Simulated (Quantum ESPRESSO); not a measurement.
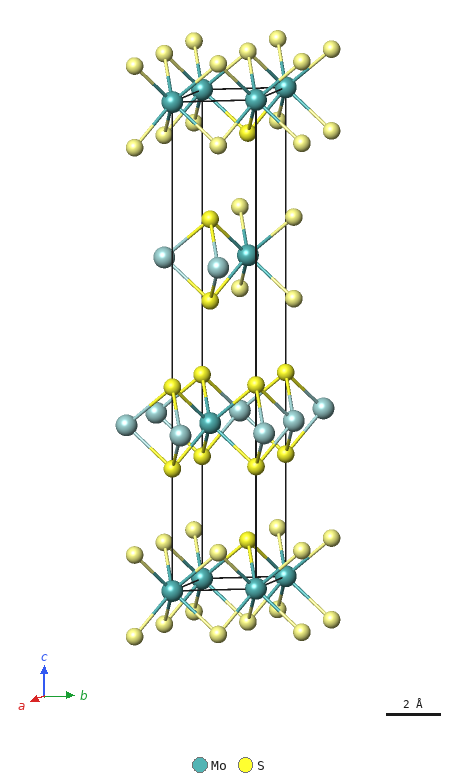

The structure as given in the input (ball-and-stick view of the cell 3 times as large as that of the calculation, set on its symmetry axes, seen slightly off an axis; neighbours outside the cell are drawn fainter). An atom can appear more than once, as a periodic image. Near neighbours in the periodic cell (some may lie outside the picture): Mo has 6 S at 2.39 Å; S has 3 Mo at 2.39 Å.

**Band-structure run of MoS2**

The run: band-structure run of MoS2 (R3m, 3 atoms in the cell). Method and program: Kohn-Sham DFT of a periodic cell, PBEsol, GBRV 1.5 PBEsol, no spin polarisation (Quantum ESPRESSO 7.5).

The structure derives from an entry of the Crystallography Open Database.

## The program's output
```
This program is part of the open-source Quantum ESPRESSO suite
     for quantum simulation of materials; please cite
         "P. Giannozzi et al., J. Phys.:Condens. Matter 21 395502 (2009);
         "P. Giannozzi et al., J. Phys.:Condens. Matter 29 465901 (2017);
         "P. Giannozzi et al., J. Chem. Phys. 152 154105 (2020);
          URL
     in publications or presentations arising from this work. More details at

     Message from routine setup:
     using ibrav=0 with symmetry is DISCOURAGED, use correct ibrav instead

     K-points division:     npool     =       2
     Subspace diagonalization in iterative solution of the eigenvalue problem:
     a serial algorithm will be used

     G-vector sticks info
     --------------------
     sticks:   dense  smooth     PW     G-vecs:    dense   smooth      PW
     Sum        2013    1003    343                41357    14647    2891

     Using Slab Decomposition

     bravais-lattice index     =            0
     lattice parameter (alat)  =       8.0000  a.u.
     unit-cell volume          =     358.9025 (a.u.)^3
     number of atoms/cell      =            3
     number of atomic types    =            2
     number of electrons       =        26.00
     number of Kohn-Sham states=           20
     kinetic-energy cutoff     =      45.0000  Ry
     charge density cutoff     =     360.0000  Ry
     scf convergence threshold =      6.0E-10
     mixing beta               =       0.5000
     number of iterations used =            8  plain     mixing
     Exchange-correlation= SLA  PW   PSX  PSC
                           (   1   4  10   8   0   0   0)

     celldm(1)=   8.000000  celldm(2)=   0.000000  celldm(3)=   0.000000
     celldm(4)=   0.000000  celldm(5)=   0.000000  celldm(6)=   0.000000

     crystal axes: (cart. coord. in units of alat)
               a(1) = (   0.373221   0.215479   1.452727 )
               a(2) = (  -0.373221   0.215479   1.452727 )
               a(3) = (   0.000000  -0.430958   1.452727 )

     reciprocal axes: (cart. coord. in units 2 pi/alat)
               b(1) = (  1.339689  0.773470  0.229454 )
               b(2) = ( -1.339689  0.773470  0.229454 )
               b(3) = (  0.000000 -1.546940  0.229454 )

     PseudoPot. # 1 for Mo read from file:
     mo_pbesol_v1.uspp.F.UPF
     Pseudo is Ultrasoft + core correction, Zval = 14.0
     Generated by new atomic code, or converted to UPF format
     Using radial grid of  889 points,  6 beta functions with:
                l(1) =   0
                l(2) =   0
                l(3) =   1
                l(4) =   1
                l(5) =   2
                l(6) =   2
     Q(r) pseudized with  6 coefficients,  rinner =    1.000   1.000   1.000
                                                       1.000   1.000

     PseudoPot. # 2 for S  read from file:
     s_pbesol_v1.4.uspp.F.UPF
     Pseudo is Ultrasoft + core correction, Zval =  6.0
     Generated by new atomic code, or converted to UPF format
     Using radial grid of  907 points,  6 beta functions with:
                l(1) =   0
                l(2) =   0
                l(3) =   1
                l(4) =   1
                l(5) =   2
                l(6) =   2
     Q(r) pseudized with  8 coefficients,  rinner =    1.300   1.300   1.300
                                                       1.300   1.300

     atomic species   valence    mass     pseudopotential
     Mo               14.00    95.95000     Mo( 1.00)
     S                 6.00    32.06000     S ( 1.00)

      6 Sym. Ops. (no inversion) found

   Cartesian axes

     site n.     atom                  positions (alat units)
         1        Mo     tau(   1) = (   0.0000000   0.0000000   0.0000000  )
         2        S      tau(   2) = (  -0.0000000   0.0000000   1.8173614  )
         3        S      tau(   3) = (   0.0000000   0.0000000   1.0895452  )

     number of k points=   116  Fermi-Dirac smearing, width (Ry)=  0.0037

     Number of k-points >= 100: set verbosity='high' to print them.

     Dense  grid:    41357 G-vectors     FFT dimensions: (  75,  75,  75)

     Smooth grid:    14647 G-vectors     FFT dimensions: (  54,  54,  54)

     Initial potential from superposition of free atoms

     starting charge      25.9990, renormalised to      26.0000
     Starting wfcs are   21 randomized atomic wfcs

     Self-consistent Calculation

     iteration #  1     ecut=    45.00 Ry     beta= 0.50
     Davidson diagonalization with overlap
     ethr =  1.00E-02,  avg # of iterations =  5.4

     Threshold (ethr) on eigenvalues was too large:
     Diagonalizing with lowered threshold

     Davidson diagonalization with overlap
     ethr =  3.87E-04,  avg # of iterations =  3.5

     total energy              =    -187.54409669 Ry
     estimated scf accuracy    <       0.11402327 Ry

     iteration #  2     ecut=    45.00 Ry     beta= 0.50
     Davidson diagonalization with overlap
     ethr =  4.39E-04,  avg # of iterations =  3.0

     total energy              =    -187.54598784 Ry
     estimated scf accuracy    <       0.12830399 Ry

     iteration #  3     ecut=    45.00 Ry     beta= 0.50
     Davidson diagonalization with overlap
     ethr =  4.39E-04,  avg # of iterations =  1.9

     total energy              =    -187.57142167 Ry
     estimated scf accuracy    <       0.03117929 Ry

     iteration #  4     ecut=    45.00 Ry     beta= 0.50
     Davidson diagonalization with overlap
     ethr =  1.20E-04,  avg # of iterations =  1.2

     total energy              =    -187.57533049 Ry
     estimated scf accuracy    <       0.00067855 Ry

     iteration #  5     ecut=    45.00 Ry     beta= 0.50
     Davidson diagonalization with overlap
     c_bands:  1 eigenvalues not converged
     ethr =  2.61E-06,  avg # of iterations =  7.1

     total energy              =    -187.57542386 Ry
     estimated scf accuracy    <       0.00002616 Ry

     iteration #  6     ecut=    45.00 Ry     beta= 0.50
     Davidson diagonalization with overlap
     ethr =  1.01E-07,  avg # of iterations =  4.0

     total energy              =    -187.57543562 Ry
     estimated scf accuracy    <       0.00000353 Ry

     iteration #  7     ecut=    45.00 Ry     beta= 0.50
     Davidson diagonalization with overlap
     ethr =  1.36E-08,  avg # of iterations =  2.5

     total energy              =    -187.57543669 Ry
     estimated scf accuracy    <       0.00000223 Ry

     iteration #  8     ecut=    45.00 Ry     beta= 0.50
     Davidson diagonalization with overlap
     ethr =  8.57E-09,  avg # of iterations =  1.0

     total energy              =    -187.57543704 Ry
     estimated scf accuracy    <       0.00000004 Ry

     iteration #  9     ecut=    45.00 Ry     beta= 0.50
     Davidson diagonalization with overlap
     ethr =  1.57E-10,  avg # of iterations =  4.5

     total energy              =    -187.57543708 Ry
     estimated scf accuracy    <          8.8E-09 Ry

     iteration # 10     ecut=    45.00 Ry     beta= 0.50
     Davidson diagonalization with overlap
     ethr =  3.39E-11,  avg # of iterations =  1.9

     End of self-consistent calculation

     Number of k-points >= 100: set verbosity='high' to print the bands.

     the Fermi energy is    11.5011 ev

!    total energy              =    -187.57543708 Ry
     estimated scf accuracy    <          5.2E-10 Ry
     smearing contrib. (-TS)   =      -0.00000010 Ry
     internal energy E=F+TS    =    -187.57543698 Ry

     The total energy is F=E-TS. E is the sum of the following terms:
     one-electron contribution =     -87.50658139 Ry
     hartree contribution      =      54.92027217 Ry
     xc contribution           =     -36.03873077 Ry
     ewald contribution        =    -118.95039699 Ry

     convergence has been achieved in  10 iterations

     Forces acting on atoms (cartesian axes, Ry/au):

     atom    1 type  1   force =     0.00000000    0.00000000    0.00334454
     atom    2 type  2   force =    -0.00000000   -0.00000000    0.00607546
     atom    3 type  2   force =     0.00000000    0.00000000   -0.00942000

     Total force =     0.011698     Total SCF correction =     0.000040

     Computing stress (Cartesian axis) and pressure

          total   stress  (Ry/bohr**3)                   (kbar)     P=        0.15
  -0.00006652   0.00000000  -0.00000000           -9.78        0.00       -0.00
   0.00000000  -0.00006652   0.00000000            0.00       -9.78        0.00
  -0.00000000   0.00000000   0.00013602           -0.00        0.00       20.01

=------------------------------------------------------------------------------=
   JOB DONE.
=------------------------------------------------------------------------------=
```

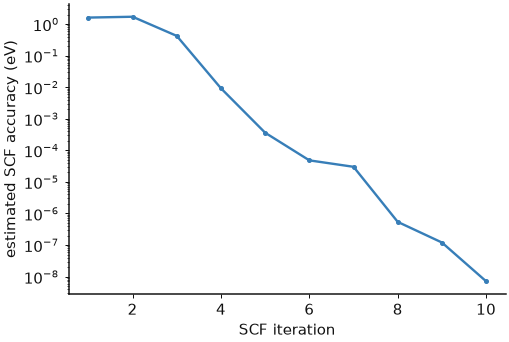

Convergence of the self-consistent field: estimated SCF accuracy against the iteration. The field takes 10 iterations in all.

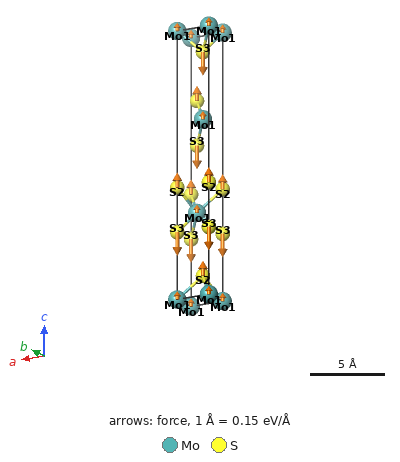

Forces on the atoms as orange arrows (ball-and-stick view of the cell 3 times as large as that of the calculation, set on its symmetry axes, seen at an oblique angle; atoms are numbered from 1 in the order of the input). The largest act on S3 (0.24 eV/Å); S2 (0.16 eV/Å); Mo1 (0.09 eV/Å). The geometry is not a stationary point of this energy.

The run was set up as follows.

## The input
```
&CONTROL
  calculation = 'scf'
  prefix = 'pwscf'
  outdir = './tmp'
  pseudo_dir = './pseudo'
  tprnfor = .true.
  tstress = .true.
  disk_io = 'low'
/
&SYSTEM
  ibrav = 0
  celldm(1) = 8
  nat = 3
  ntyp = 2
  ecutwfc = 45
  ecutrho = 360
  nbnd = 20
  occupations = 'smearing'
  smearing = 'fd'
  degauss = 0.00367493
/
&ELECTRONS
  conv_thr = 6d-10
  electron_maxstep = 120
  mixing_beta = 0.5
/
ATOMIC_SPECIES
Mo    95.9500 mo_pbesol_v1.uspp.F.UPF
S     32.0600 s_pbesol_v1.4.uspp.F.UPF
CELL_PARAMETERS alat
  0.3732209096136   0.2154791926280   1.4527269583061
 -0.3732209096136   0.2154791926280   1.4527269583061
  0.0000000000000  -0.4309583852559   1.4527269583061
ATOMIC_POSITIONS crystal
Mo     0.0000000000    0.0000000000    0.0000000000
S      0.4170000000    0.4170000000    0.4170000000
S      0.2500000000    0.2500000000    0.2500000000
K_POINTS automatic
10 10 10 0 0 0
```

## File bands.in
```
&CONTROL
  calculation = 'bands'
  prefix = 'pwscf'
  outdir = './tmp'
  pseudo_dir = './pseudo'
  disk_io = 'low'
  verbosity = 'high'
/
&SYSTEM
  ibrav = 0
  celldm(1) = 8
  nat = 3
  ntyp = 2
  ecutwfc = 45
  ecutrho = 360
  nbnd = 20
  occupations = 'smearing'
  smearing = 'fd'
  degauss = 0.00367493
/
&ELECTRONS
  conv_thr = 1d-08
  electron_maxstep = 120
  mixing_beta = 0.5
  diago_full_acc = .true.
  startingwfc = 'random'
/
ATOMIC_SPECIES
Mo    95.9500 mo_pbesol_v1.uspp.F.UPF
S     32.0600 s_pbesol_v1.4.uspp.F.UPF
CELL_PARAMETERS alat
  0.3732209096136   0.2154791926280   1.4527269583061
 -0.3732209096136   0.2154791926280   1.4527269583061
  0.0000000000000  -0.4309583852559   1.4527269583061
ATOMIC_POSITIONS crystal
Mo     0.0000000000    0.0000000000    0.0000000000
S      0.4170000000    0.4170000000    0.4170000000
S      0.2500000000    0.2500000000    0.2500000000
K_POINTS crystal
60
 0.0000000000  0.0000000000  0.0000000000 1
 0.0555555556  0.0000000000  0.0000000000 1
 0.1111111111  0.0000000000  0.0000000000 1
 0.1666666667  0.0000000000  0.0000000000 1
 0.2222222222  0.0000000000  0.0000000000 1
 0.2777777778  0.0000000000  0.0000000000 1
 0.3333333333  0.0000000000  0.0000000000 1
 0.3888888889  0.0000000000  0.0000000000 1
 0.4444444444  0.0000000000  0.0000000000 1
 0.5000000000  0.0000000000  0.0000000000 1
 0.5000000000  0.0362668018 -0.0362668018 1
 0.5000000000  0.0725336036 -0.0725336036 1
 0.5000000000  0.1088004054 -0.1088004054 1
 0.5000000000  0.1450672072 -0.1450672072 1
 0.5000000000  0.1813340090 -0.1813340090 1
 0.8186659910  0.5000000000  0.1813340090 1
 0.7867993919  0.5000000000  0.2132006081 1
 0.7549327928  0.5000000000  0.2450672072 1
 0.7230661937  0.5000000000  0.2769338063 1
 0.6911995946  0.5000000000  0.3088004054 1
 0.6593329955  0.5000000000  0.3406670045 1
 0.6274663964  0.5000000000  0.3725336036 1
 0.5955997973  0.5000000000  0.4044002027 1
 0.5637331982  0.5000000000  0.4362668018 1
 0.5318665991  0.5000000000  0.4681334009 1
 0.5000000000  0.5000000000  0.5000000000 1
 0.3333333333  0.3333333333  0.3333333333 1
 0.1666666667  0.1666666667  0.1666666667 1
 0.0000000000  0.0000000000  0.0000000000 1
 0.0309697277  0.0000000000 -0.0309697277 1
 0.0619394554  0.0000000000 -0.0619394554 1
 0.0929091830  0.0000000000 -0.0929091830 1
 0.1238789107  0.0000000000 -0.1238789107 1
 0.1548486384  0.0000000000 -0.1548486384 1
 0.1858183661  0.0000000000 -0.1858183661 1
 0.2167880938  0.0000000000 -0.2167880938 1
 0.2477578215  0.0000000000 -0.2477578215 1
 0.2787275491  0.0000000000 -0.2787275491 1
 0.3096972768  0.0000000000 -0.3096972768 1
 0.3406670045  0.0000000000 -0.3406670045 1
 0.6593329955  0.3406670045  0.0000000000 1
 0.6274663964  0.3725336036  0.0000000000 1
 0.5955997973  0.4044002027  0.0000000000 1
 0.5637331982  0.4362668018  0.0000000000 1
 0.5318665991  0.4681334009  0.0000000000 1
 0.5000000000  0.5000000000  0.0000000000 1
 0.6593329955  0.6593329955  0.1813340090 1
 0.6433996959  0.6433996959  0.2132006081 1
 0.6274663964  0.6274663964  0.2450672072 1
 0.6115330968  0.6115330968  0.2769338063 1
 0.5955997973  0.5955997973  0.3088004054 1
 0.5796664977  0.5796664977  0.3406670045 1
 0.5637331982  0.5637331982  0.3725336036 1
 0.5477998986  0.5477998986  0.4044002027 1
 0.5318665991  0.5318665991  0.4362668018 1
 0.5159332995  0.5159332995  0.4681334009 1
 0.5000000000  0.5000000000  0.5000000000 1
 0.5000000000  0.0000000000  0.0000000000 1
 0.6593329955  0.1703335023  0.1703335023 1
 0.8186659910  0.3406670045  0.3406670045 1
```

Command:
```bash
OMP_NUM_THREADS=1 mpirun -n 2 pw.x -nk 2 -in pw.in > pw.out
OMP_NUM_THREADS=1 mpirun -n 2 pw.x -nk 2 -in bands.in > bands.out
```

## Results in brief

```csv
quantity,value
outcome,converged
space group (tolerance 0.01 Å),R3m (160)
electrons treated,26
free energy,−2552.0938 eV
Fermi energy,11.501 eV
gap on the k-point mesh,0.91 eV
gap on the band path,0.88 eV
pressure,0.01 GPa
largest force (length of the vector),0.242 eV/Å
hardware,"2 threads of Arm Neoverse V2, 24 GiB of memory available, shared host"
wall time,3.8 min (CPU time 7.5 min)
peak memory,0.36 GiB
```
